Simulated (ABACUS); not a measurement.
## Energy of Al along an even scaling of the cell

System: Al (Fm-3m, 1 atom in the cell).
Method: Kohn-Sham DFT of a periodic cell, PBE, PseudoDojo NC SR 0.4.1 PBE standard, no spin polarisation (ABACUS 3.10.1).

The 7 runs differ only in the geometry, by an even scaling of the cell at fixed fractional positions. The structure derives from an entry of the Crystallography Open Database.

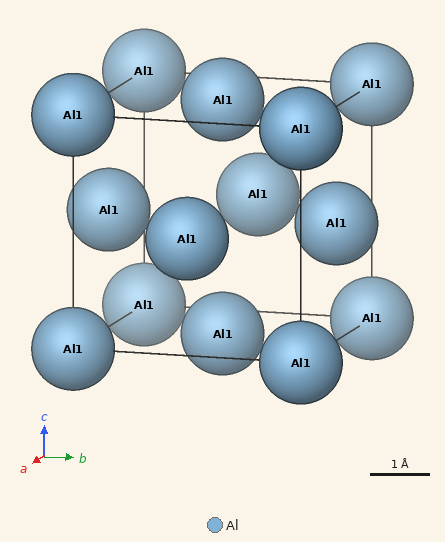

Figure 1. The structure of run 4 (spheres-only view of the cell 4 times as large as that of the calculation, set on its symmetry axes, seen slightly off an axis; atoms are numbered from 1 in the order of the input).

## Input of run 4
```
INPUT_PARAMETERS
suffix              Al
calculation         scf
basis_type          pw
pseudo_dir          ./
symmetry            1
dft_functional      pbe
ecutwfc             41
pseudo_rcut         10
nspin               1
nbands              6
ks_solver           dav
smearing_method     fd
smearing_sigma      0.00367493
scf_thr             1e-08
scf_nmax            100
mixing_type         broyden
mixing_beta         0.7
cal_force           1
cal_stress          1
kpar                4
```

## File STRU of run 4
```
ATOMIC_SPECIES
Al 26.9815 Al.upf

LATTICE_CONSTANT
1.8897261246

LATTICE_VECTORS
0.0000000000 2.0248050000 2.0248050000
2.0248050000 0.0000000000 2.0248050000
2.0248050000 2.0248050000 0.0000000000

ATOMIC_POSITIONS
Direct

Al
0.0
1
0.0000000000 0.0000000000 0.0000000000 1 1 1
```

## File KPT of run 4
```
K_POINTS
0
Gamma
11 11 11 0 0 0
```

Command:
```bash
OMP_NUM_THREADS=1 mpirun -np 4 abacus > log
```

Lattice vectors (Å) and fractional positions of run 4:
```
   0.000000    2.024805    2.024805
   2.024805    0.000000    2.024805
   2.024805    2.024805    0.000000
Al  0.000000  0.000000  0.000000
```

Run 5 differs from it as follows:
```diff
-0.0000000000 2.0248050000 2.0248050000
-2.0248050000 0.0000000000 2.0248050000
-2.0248050000 2.0248050000 0.0000000000
+0.0000000000 2.0382146954 2.0382146954
+2.0382146954 0.0000000000 2.0382146954
+2.0382146954 2.0382146954 0.0000000000
```

## Results, with one run withheld

| run | volume per atom (Å³) | free energy per atom, from the lowest run given (meV) | pressure (GPa) |
| --- | --- | --- | --- |
| 1 | 15.607 | 11.94 | 4.79 |
| 2 | 15.939 | 4.13 | 2.77 |
| 3 | 16.271 | 0.29 | 0.96 |
| 4 | 16.603 | 0.00 | −0.66 |
| 5 | 16.935 | ? | ? |
| 6 | 17.267 | 8.64 | −3.41 |
| 7 | 17.599 | 16.93 | −4.57 |

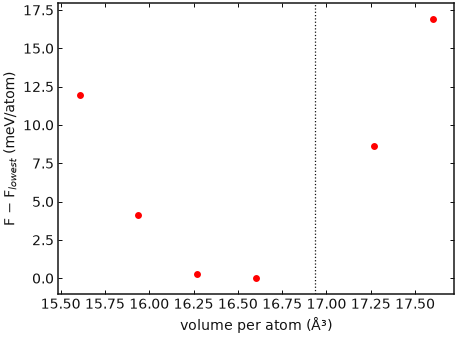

Figure 2. Free energy per atom of the runs given; the dotted line marks run 5.

What should run 5 give?

A cubic polynomial in V^(−2/3) (the Birch–Murnaghan form), fitted to the 6 runs given, misses them by under 0.01 meV per atom. With x = V^(−2/3) − 0.15415 Å⁻², it reads F = −0.23317 − 283.12 x + 3.8497e+05 x² + 6.1083e+05 x³ (meV per atom). At run 5 it gives 2.90 meV per atom, and the run itself gives 2.90. The slope of the fit gives a pressure −dF/dV of −2.11 GPa there, and the run prints −2.12 GPa. The fit has its minimum at 16.464 Å³ per atom, where V d²F/dV² gives 79.6 GPa: the bulk modulus at this level, since symmetry fixes the shape and the positions.

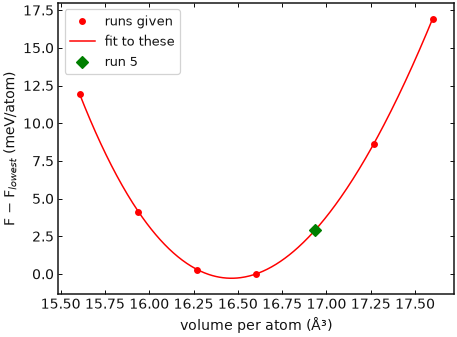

Figure 3. The fit and the withheld run.

## Some lines of the output (run 5)
```
[...]
                          Volume (Bohr^3) = 114.282
                             Volume (A^3) = 16.9348
 E_Fermi        0.5666798855         7.7100753844
 E_Fermi        0.5649262077         7.6862153749
 E_Fermi        0.5643057869         7.6777741160
 E_Fermi        0.5643169561         7.6779260812
 E_KS(sigma->0) -4.6355283903        -63.0695993483
 E_Fermi        0.5643138369         7.6778836424
 final etot is -63.071619673 eV
 EFERMI = 7.6778836424 eV
 TOTAL-PRESSURE: -21.154336 KBAR
 !FINAL_ETOT_IS -63.0716196734694989 eV
```

Run times: 7 timed runs behind this (PBE equation of state) needed 1.5 to 1.7 s of wall time each (median 1.6 s), on 4 MPI ranks of Intel Xeon Platinum 8488C (Sapphire Rapids). The hosts were shared with other jobs.
